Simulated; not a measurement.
SrFeO2

```
Sr Fe O
1.0
     4.05648    0.00000    0.00000
     0.00000    8.11296    0.00000
     0.00000    0.00000    3.53176
Sr Fe O
2 2 4
Direct
  0.50000 0.25000 0.50000
  0.50000 0.75000 0.50000
  0.00000 0.00000 0.00000
  0.00000 0.50000 0.00000
  0.50000 0.00000 0.00000
  0.50000 0.50000 0.00000
  0.00000 0.25000 0.00000
  0.00000 0.75000 0.00000
```

Space group P4/mmm; computed pressure about −3 GPa in this cell; not the lowest SCF solution found, which lies 10 meV/atom lower; Hubbard U of 4 eV on Fe d only; site moments Fe: +3.5 μB (×2) in one cell of 8 atoms, with smaller moments on O (up to +0.11 μB) (parallel moments (a ferromagnetic arrangement) in this solution); spin-polarised.

The calculation used DFT, PAW plane waves, r2SCAN+U.

> What can the converged electron localisation function tell about the bonding?

Fe–O (2.03 Å): the ELF peaks at about 0.80 in the valence shell of O, 0.6 Å from its nucleus, and is about 0.15 at the midpoint: no localised pair shows between them.
Sr–O (2.69 Å): the ELF is about 0.05 at the midpoint; an ionic contact with no shared pair.

> What Bader charges does the calculation give?

Electrons move from Sr and Fe towards O. Bader charges: Sr +1.59, Fe +1.29 and O −1.44 e.

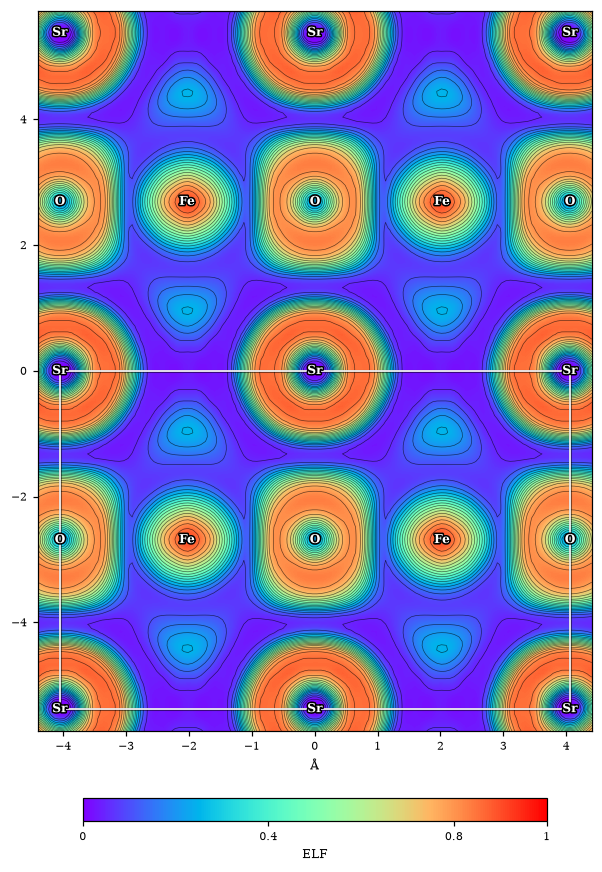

Computed electron localisation function on the (101̄) plane of the calculation cell. 

Cost: the run behind this (8 atoms in its input) took 55 s of wall time on one thread (processor not recorded). The program was a development build.
